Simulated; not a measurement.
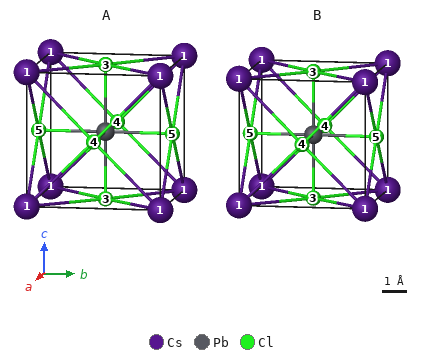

Two geometries of a crystal of CsPbCl3 (set up in P4mm), drawn at one scale. One is the start of a relaxation, the other its converged end. A ball-and-stick model of the cell of the calculation, seen slightly off an axis.

These are results of DFT PBE, scalar-relativistic, plane waves, PAW, not measurements. Set-up: plane-wave cutoff 420 eV; k-point mesh 6 × 6 × 6; occupations gaussian; smearing width 0.02 eV; no spin polarisation; cell and atoms relaxed; force threshold 0.01 eV/Å; at most 50 steps.

Question: Which geometry has the lower energy?

Answer: Structure A is the relaxed one. The atoms keep their places relative to the cell (all moves are under 0.005 Å). The volume changes by +19.3 %, with a = b 5.407 → 5.734 Å (+6.0 %), c 5.406 → 5.734 Å (+6.1 %). Some distances before and after: Cl–Cs 3.801 → 4.032 Å, Cl–Cs 3.846 → 4.077 Å, Cl–Cs 3.823 → 4.054 Å, Cl–Pb 2.704 → 2.867 Å. The space group, which depends on the tolerance, stays P4mm (No. 99). The energy falls by 0.473 eV per cell of the calculation in 3 accepted moves (4 points after the start). Largest force component: 0.014 eV/Å at the start, 0.00085 eV/Å at the end. Pressure: 5.84 GPa at the start and 0.02 GPa at the end. At 1 point the geometry stayed and the basis and grid were re-selected for the new cell (energy shift of 1.6 meV per cell of the calculation at most each time). Cost: 12 s on 8 threads of Arm Neoverse V2, on a shared host, peak memory 0.68 GiB.
